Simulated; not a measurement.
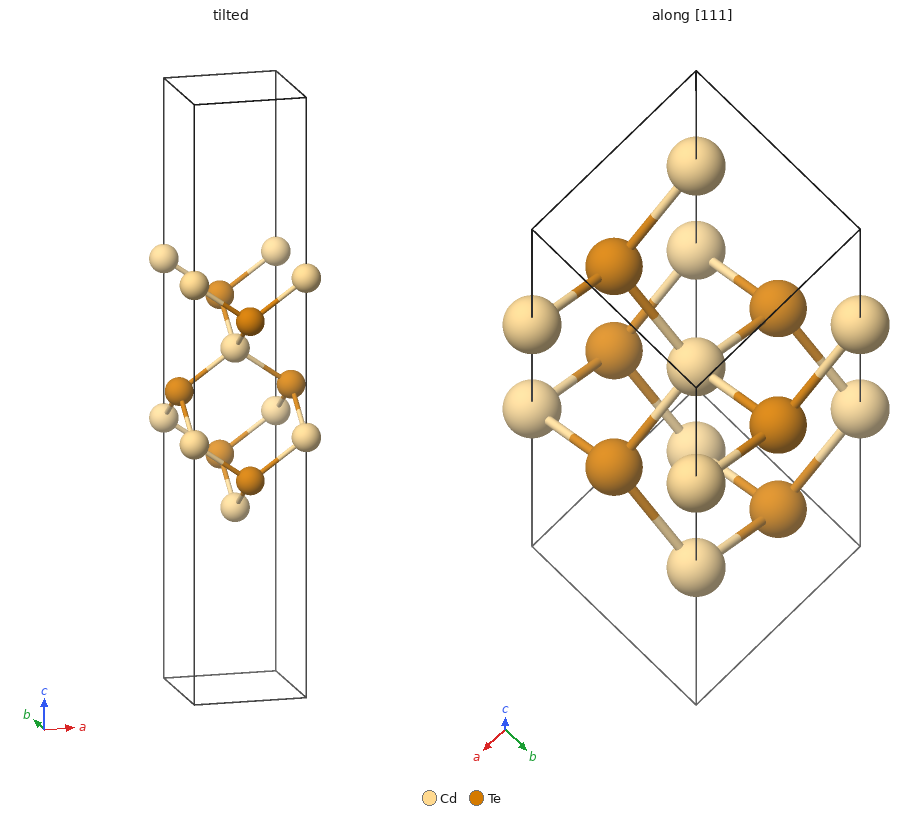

An orthographic ball-and-stick view of the structure, slightly off an axis and along [111]. The lines enclose the simulation cell; boundary atoms appear with their images.

What is this?

It has the composition Cd₄Te₃. Cell content 4 Cd, 3 Te; Z = 1. About every Te there are four Cd in a tetrahedral arrangement. Cd takes two kinds of site: two a cell with two Te in a bent arrangement; two a cell with four Te in a tetrahedral arrangement. The contacts within bonding distance build Cd4Te3 layers parallel to (001).

Provenance: a structure based on an entry of the Crystallography Open Database, from which, or from its relaxed cell, a slab was cut. Earlier steps of the study, as a rule a relaxation of our own, may have changed the cell and positions, so they can lie some per cent off the listed ones. It went into a calculation with the program.

The PBE single point behind this (7 atoms in its input) took 87 s on one thread of virtual AMD Turin (Zen 5), with a peak memory of 1.1 GiB. The host was shared, so the time is rough. The program was a development build.
